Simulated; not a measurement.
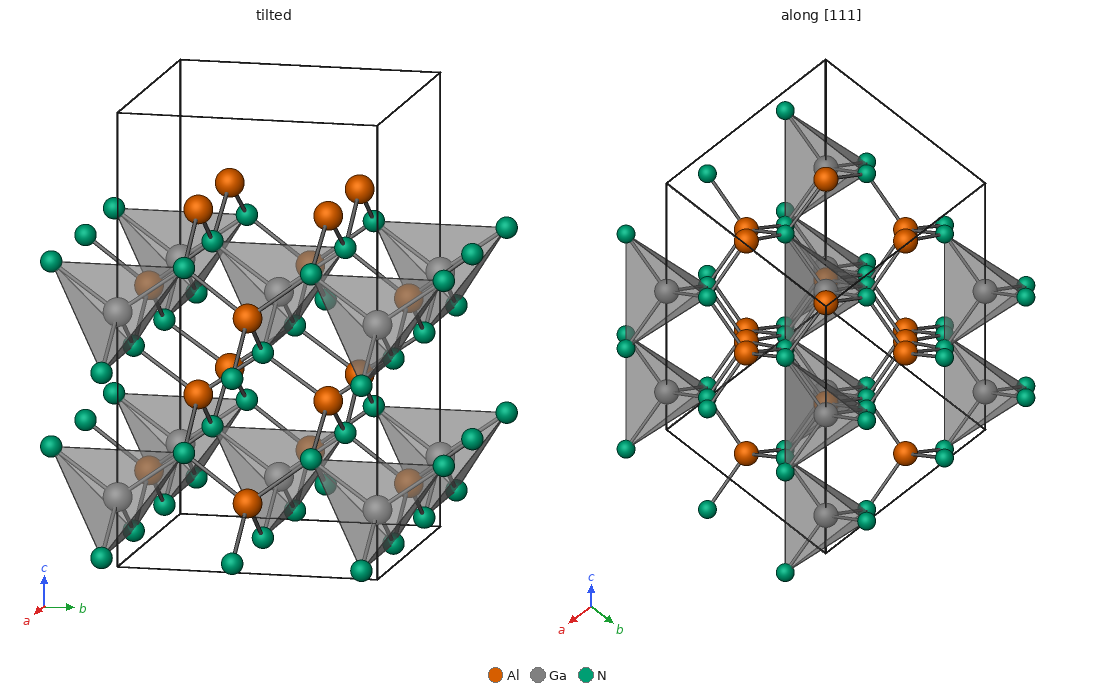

A polyhedral rendering, viewed slightly off an axis and along [111]. One conventional unit cell is framed, with atoms on its boundary repeated. Some atoms of the next cells are drawn as well. Cell: a = 6.224 Å, b = 6.224 Å, c = 10.802 Å, α = 90.00°, β = 90.00°, γ = 90.00°.

Describe the arrangement of the atoms.

The compound is Al3GaN4. Space group: Cmm2 (No. 35). Lattice: base-centred orthorhombic. With Z = 4, the cell contains 12 Al, 4 Ga, 16 N. The polyhedra are GaN4 tetrahedra; they share no atoms with one another. Each Ga has four N in a tetrahedral arrangement at about 1.9 Å. Taking every contact within bonding distance, one finds Al 2 to 4 (mean 3.3) and N 2 to 4 (mean 3.5). The contacts within bonding distance build Al3GaN4 layers parallel to (001).

Its origin is a structure listed in the Materials Project. The crystal was then opened or pressed together across a cut. It went into a calculation with the program.

At this level of theory the run's own cell isn't at rest (forces up to 2.2 eV/Å), so its distances can differ from those at equilibrium, the more so the softer the solid.

Cost: the r2SCAN single point behind this (16 atoms in its input) took 36 s on 2 threads of Arm Neoverse V2, with a peak memory of 0.87 GiB. Launch command: `dft run input.yaml --threads 2 --pin off --max-ram 5120MiB --backend cpu --events-out ev --progress --plain --runs-dir out`. The host was shared, so the time is rough. The program was a development build.
